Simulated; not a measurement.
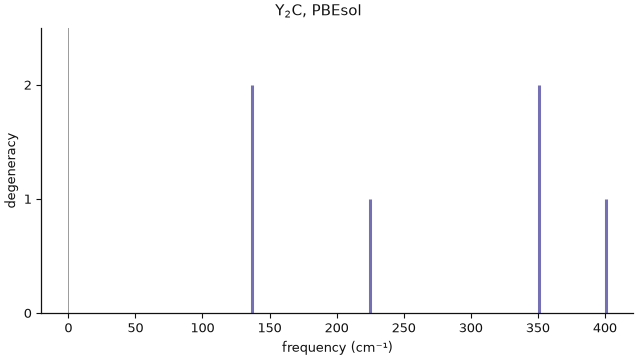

Zone-centre optical phonon frequencies (the three acoustic modes are left out) for Y₂C, space group R-3m (No. 166).

No frequency is imaginary, so the structure is stable to these displacements (zone-boundary modes weren't tested here). The highest mode lies at 401.1 cm⁻¹. The optical modes lie at 136.9 (×2), 225.1, 351.0 (×2), 401.1 cm⁻¹.

Method: harmonic phonon frequencies at the zone centre with atoms at rest in the given cell, without the long-range term of polar modes, the three translations left out, imaginary frequencies are negative; plane waves with PAW datasets, Γ-centred k mesh. Level: PBEsol, no spin polarisation.

- wave cutoff: 420 eV
- k mesh: 12×12×12
- occupations: Fermi–Dirac
- smearing width: 0.15 eV
- pressure: 0 GPa
- phonon method: linear response

The given structure:
```
CELL_PARAMETERS angstrom
1.78417 1.03009 6.07383
-1.78417 1.03009 6.07383
0.00000 -2.06019 6.07383
ATOMIC_POSITIONS crystal
Y 0.26025 0.26025 0.26025
Y 0.73975 0.73975 0.73975
C 0.00000 0.00000 0.00000
```

Note: a known weakness of the program can leave such a cell on a higher state; metal sensitive to the k mesh.

A run of the PBEsol phonon calculation behind this took 6 min on one thread of Arm Neoverse V2, with a peak memory of 1.9 GiB. Command: `dft run input.yaml --threads 1 --pin off --max-ram 3072MiB --backend cpu --events-out ev --progress --plain --runs-dir out`. The host was shared, so the time is rough. The program was a development build.
